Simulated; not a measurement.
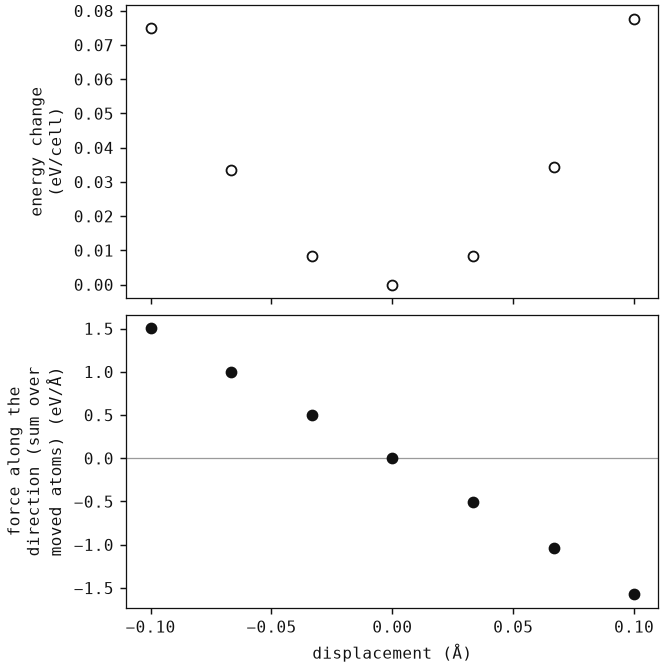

Plotted: energy change and force along the direction (sum over moved atoms) against displacement for CoGe, space group P2_13 (No. 198).

Cell as given: a = 4.568 Å, b = 4.568 Å, c = 4.568 Å, α = 90.00°, β = 90.00°, γ = 90.00°; 8 atoms.

Calculation: one atom of a crystal moved along a line, all else fixed, by plane-wave density functional theory with PAW datasets, free energies less that of the undisturbed cell; scalar-relativistic. Level: PBEsol, no spin polarisation.

```
       setting                                             value
   wave cutoff                                            420 eV
        k mesh                                          10×10×10
   occupations                                          Gaussian
smearing width                                           0.15 eV
       k shift                            (0, 0, 0) (mesh steps)
         start                                           relaxed
    moved atom                                                 5
     direction  (0.5774, 0.5774, 0.5774) (Cartesian unit vector)
```

The numbers behind the figure:

```tsv
displacement (Å)	energy change (eV/cell)	force along the direction (sum over moved atoms) (eV/Å)
-0.1000	0.0751	1.50
-0.0667	0.0334	1.00
-0.0333	0.0083	0.50
0.0000	0.0000	0.00
0.0333	0.0085	-0.51
0.0667	0.0343	-1.03
0.1000	0.0777	-1.57
```

Keep in mind: no spin polarisation, a magnetic state may lie lower.

Timing: 7 of the runs behind this (PBEsol single point; inputs of 8 atoms) took 26 to 35 s of wall time each (median 26 s), on 2 threads of Arm Neoverse V1 or Intel Xeon 6975P-C (Granite Rapids). Launch command: `dft run input.yaml --threads 2 --pin off --max-ram 5120MiB --backend cpu --events-out ev --progress --plain --runs-dir out`. The hosts were shared, and the program was a development build.
